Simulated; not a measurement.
Input structure:

```yaml
crystal:
  lattice:
    - [3.71547, 0.00000, 0.00000]
    - [-1.85774, 3.21769, 0.00000]
    - [0.00000, 0.00000, 5.99124]
  atoms:
    - { symbol: Sm, position: [0.33333, 0.66667, 0.25000] }
    - { symbol: Sm, position: [0.66667, 0.33333, 0.75000] }
```

What would you see if this were drawn?

Answer. The element is samarium. It takes space group P6_3/mmc (No. 194) on a primitive hexagonal lattice. Its structure type: hexagonal close-packed (Mg type). The cell holds two atoms. Each Sm is bonded to twelve Sm in an anticuboctahedral arrangement at 3.68 to 3.72 Å. The bonds build a three-dimensional framework.

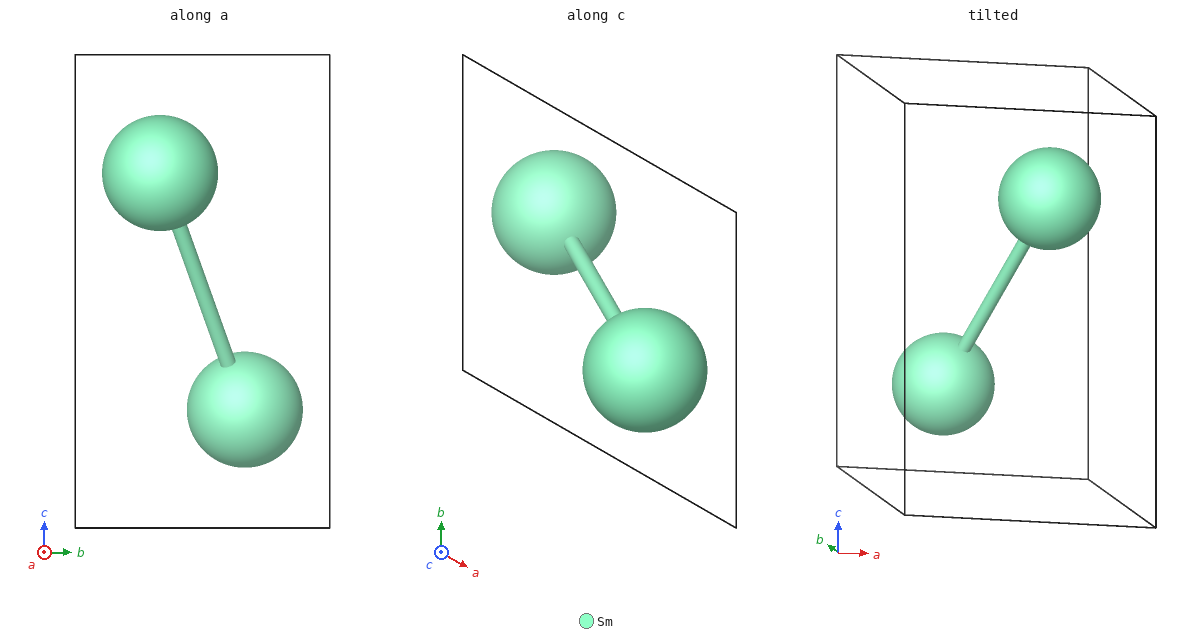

The image is a ball-and-stick drawing of a crystal, viewed along the a axis, along the c axis and slightly off an axis. The lines enclose the conventional unit cell; boundary atoms appear with their images. Colours: samarium green.

It goes back to a structure as deposited in the Crystallography Open Database. The cell was then strained or its atoms displaced on purpose. The program was used for an electronic-structure calculation on it.

Timing: the run behind this (2 atoms in its input) took 72 s of wall time on one thread (processor not recorded). The program was a development build.
